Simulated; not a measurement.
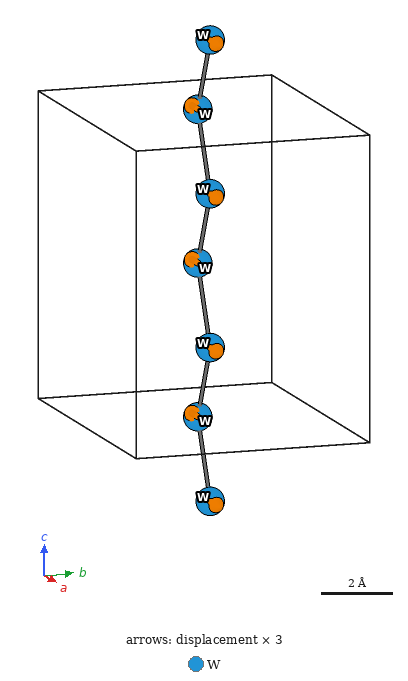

A relaxation of a wire of composition W. The starting structure is drawn; orange arrows show the displacements (the part carried along by the change of the cell is left out), 3 times their true length.

The picture is a ball-and-stick view of the 2 repeat of the cell, with the vacuum cut short, seen slightly off an axis.

Case: zigzag chain of atoms.

Theory: DFT PBE, scalar-relativistic, plane waves, PAW. Settings: plane-wave cutoff 420 eV; k-point mesh 1 × 1 × 15; occupations gaussian; smearing width 0.05 eV; collinear spin; cell relaxed at fixed a, b, alpha, beta, gamma; force threshold 0.01 eV/Å; at most 45 steps.

**Describe the change and its energy.**

The energy falls by 3.456 eV per cell of the calculation in 10 accepted moves (11 points after the start). The largest force component goes from 0.43 to 0.0091 eV/Å. The SCF was repeated once at an unchanged geometry on a basis and grid sized afresh for the cell, which shifted the energy by 1.4 meV per cell of the calculation at most. The largest moves relative to the structure's centre, 0.32 Å, are those of W atoms. Along the periodic axis the drawn cell goes c 8.933 → 5.950 Å (−33.4 %). Near-neighbour distances that change, for instance: W–W 4.466 → 2.975 Å, W–W 2.497 → 2.297 Å. Bond angles that change, for instance: W–W–W 126.9° → 80.7°. The program noted that the starting moments weren't kept. Cost: 5.1 min on 2 threads of Intel(R) Xeon(R) Processor @ 2.50GHz (Skylake/Cascade Lake), on a shared host, peak memory 0.66 GiB.

Limits of the set-up: the k-point mesh may be coarse for a cell with partly filled bands.
